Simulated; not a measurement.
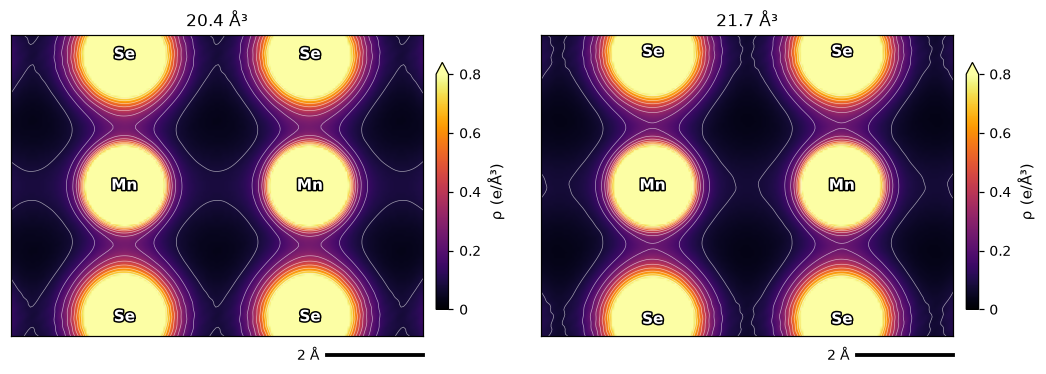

MnSe. The valence electron density of cells scaled evenly to different volumes (given per atom above each panel), on the (101̄) plane of each (indices in the axes of the cell below), at one length scale and on one colour scale.

A structure from a database of computed crystals, not necessarily the ambient phase; spin-polarised.

Method: Kohn-Sham DFT of a periodic cell, LDA, built-in PAW.

The density is the valence pseudo-density of a PAW calculation; it isn't the true density close to the nuclei.

The largest cell:

```yaml
crystal:
  lattice:
    - [0.00000, 2.78792, 2.78792]
    - [2.78792, 0.00000, 2.78792]
    - [2.78792, 2.78792, 0.00000]
  atoms:
    - { symbol: Se, position: [0.50000, 0.50000, 0.50000] }
    - { symbol: Mn, position: [0.00000, 0.00000, 0.00000] }
```

| volume (Å³/atom) | Mn–Se contact in the plane (Å) | ρ at its midpoint (e/Å³) | pressure (GPa) | largest moment (μB) | 
| --- | --- | --- | --- | --- |
| 20.44 | 2.734 | 0.281 | −9.2 | 4.20 | 
| 21.26 | 2.770 | ? | ? | ? | 
| 21.67 | 2.788 | 0.259 | −11.2 | 4.29 | 

Estimate the missing row, and compare with the calculation.

Over the known rows ln ρ falls by 1.51 per Å of Mn–Se distance (the line through the two), which gives 0.266 e/Å³ at 2.770 Å; the calculation gives 0.267 e/Å³. For the pressure, a straight line in volume between the neighbouring rows gives −10.5 GPa; the calculation gives −10.7. For the largest moment, a straight line in volume between the neighbouring rows gives 4.26 μB; the calculation gives 4.25.

Cost: 3 timed runs behind this (LDA single point; inputs of 2 atoms) needed 2.7 to 3 s of wall time each, on 2 threads of Arm Neoverse V2. Launch command: `dft run input.yaml --threads 2 --pin off --max-ram 5632MiB --backend cpu --events-out ev --progress --plain --runs-dir out`. The hosts were shared with other jobs. The program was a development build.
